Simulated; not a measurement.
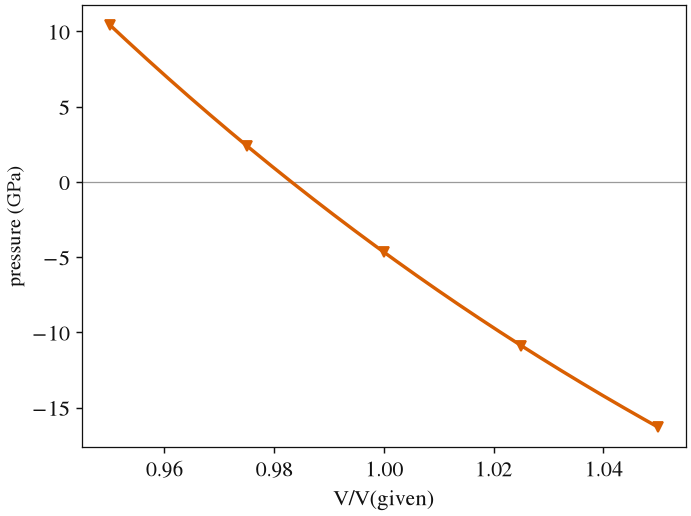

The figure shows the pressure against V/V(given).

Calculation: periodic Kohn-Sham DFT of a crystal at fixed atoms, scaled to the stated factor times the given cell; pressure positive in compression, energy less spherical unpolarised free atoms. Level: PBE.

> For which of these solids was it computed?
A. InSb, F-43m (No. 216), 34.0 Å³/atom
B. W, Fm-3m (No. 225), 16.7 Å³/atom
C. KI, Fm-3m (No. 225), 43.8 Å³/atom

B, W: pressure from −16.3 GPa to 10.4 GPa. The others give: KI, pressure from −0.022 GPa to 1.650 GPa; InSb, pressure from 0.514 GPa to 6.741 GPa.

For InSb, limits of the calculation: no spin-orbit coupling on heavy atoms; small gap, it may come from the mesh; the volumes run don't bracket the minimum of the energy, so any equilibrium value is extrapolated.

For KI, limits of the calculation: no spin-orbit coupling on heavy atoms.

For W, limits of the calculation: no spin-orbit coupling on heavy atoms.

Time and hardware: 14 timed runs behind this needed 2.1 to 22 s of wall time each (median 3.8 s), on one thread of Arm Neoverse V2 or Intel Xeon Platinum 8488C (Sapphire Rapids), where recorded. Some hosts were shared with other jobs. The program was a development build.
